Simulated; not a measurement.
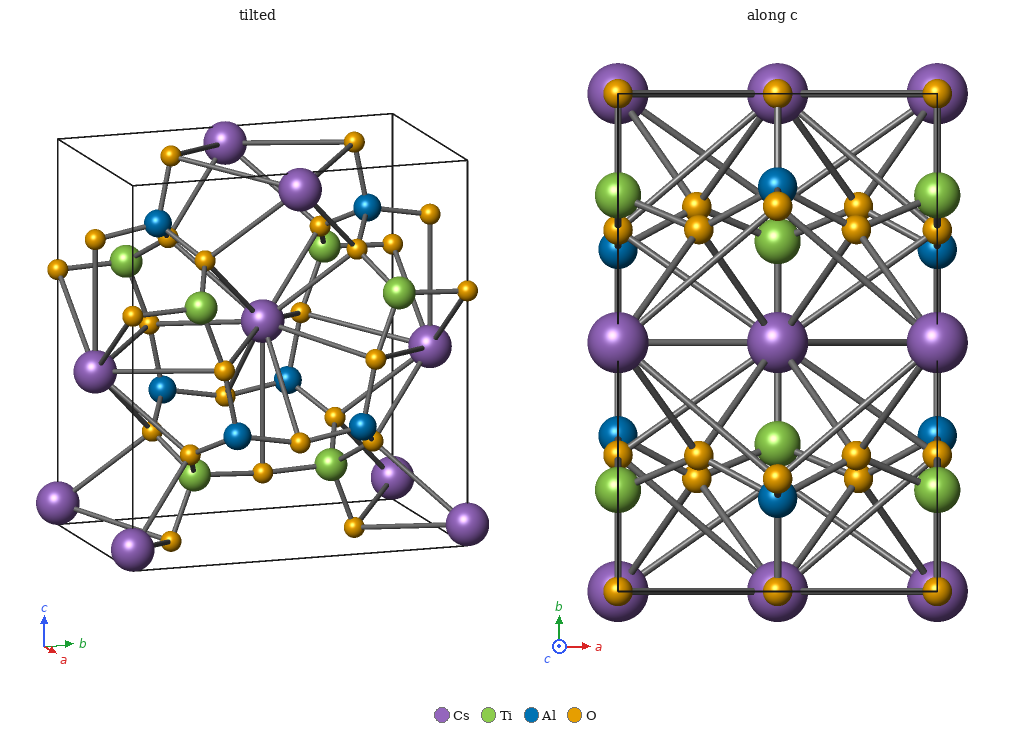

View slightly off an axis and along the c axis, drawn as a ball-and-stick model. The edges of the conventional unit cell are marked.

CsTiAlO4, space group Imm2 (No. 44), a = 5.752 Å, b = 8.967 Å, c = 9.986 Å, α = 90.00°, β = 90.00°, γ = 90.00°. The initial geometry was a structure listed in the Materials Project. Earlier steps of the study may have refined or changed the cell and positions. An electronic-structure calculation with the program was run on it.

This one geometry was computed with an electronic-structure code (DFT, plane waves, PAW) at five levels of theory: PBE0, r2SCAN, PBE, HSE06 and PBE with spin-orbit coupling. It was relaxed beforehand with r2SCAN.

Which level gives the highest pressure at this volume, and what does that say about its equilibrium volume?

Highest: PBE (2.6 GPa) and PBE with spin-orbit coupling (2.6 GPa), which points to the largest equilibrium volume. Lowest, with the smallest volume: PBE0 (-0.5 GPa), r2SCAN (0.0 GPa) and HSE06 (-0.4 GPa). Levels within 0.5 GPa of each other can't be told apart.

How does the band gap change with the level of theory?

PBE with spin-orbit coupling: a gap of 4.06 eV, indirect; PBE: a gap of 4.06 eV, indirect; r2SCAN: a gap of 4.51 eV, indirect; HSE06: a gap of 5.80 eV, indirect; PBE0: a gap of 6.58 eV, indirect.

Collect the results in a table.

| level | cutoff (eV) | k-mesh of the run's cell | gap (eV) | pressure (GPa) |
| --- | --- | --- | --- | --- |
| PBE0 | 420 | 4×4×4 | 6.58 | -0.5 |
| r2SCAN | 500 | 6×6×6 | 4.51 | 0.0 |
| PBE | 420 | 6×6×6 | 4.06 | 2.6 |
| HSE06 | 420 | 4×4×4 | 5.80 | -0.4 |
| PBE with spin-orbit coupling | 420 | 6×6×6 | 4.06 | 2.6 |

Gaps are taken on the k-mesh, the band path or extra points of each run.

Cost: 5 timed runs behind this (inputs of 14 atoms) took 4.9 s to 2.7 min of wall time each (median 13 s), on one NVIDIA H100 GPU, with 2 threads of AMD EPYC 7R13 (Zen 3). Among them: PBE band structure, 4.9 s; r2SCAN single point, 5.6 s; HSE06 single point, 2.5 min; PBE0 single point, 2.7 min. Each time covers all that its run computed. The hosts were shared with other jobs. The program was a development build.
